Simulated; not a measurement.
System: AlNi₃, space group Fm-3m (No. 225).

The cell holds 4 atoms.

How it was computed, with an electronic-structure code: volume and cell lengths of one structure relaxed by several density functionals; plane waves with PAW datasets, Γ-centred k mesh. All runs: no spin polarisation.

```
       setting     value
   occupations  Gaussian
smearing width    0.1 eV
```

The space group named is that of the starting cell.

Describe the result: the volume by functional. The cases: PBE; PBE+D3(BJ); LDA.

LDA gives 10.604 Å³/atom, PBE+D3(BJ) 11.001 Å³/atom and PBE 11.407 Å³/atom.

| functional | volume (Å³/atom) |
| --- | --- |
| PBE | 11.407 |
| PBE+D3(BJ) | 11.001 |
| LDA | 10.604 |

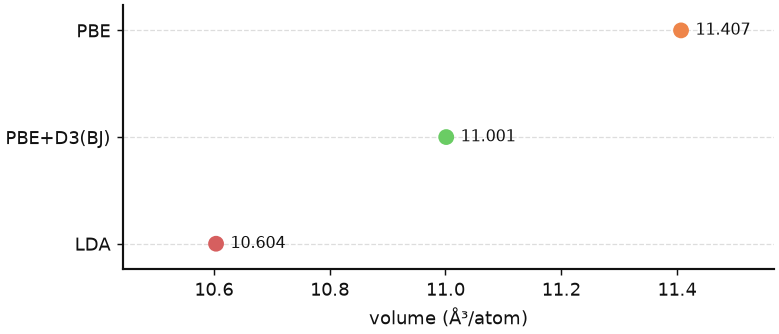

Caveats: no spin polarisation, a magnetic state may lie lower.

Run times: 3 of the runs behind this (inputs of 4 atoms) took 22 to 81 s of wall time each, on one thread of Intel Xeon at 2.5 GHz (Skylake/Cascade Lake), where recorded. Some hosts were shared, and the program was a development build.
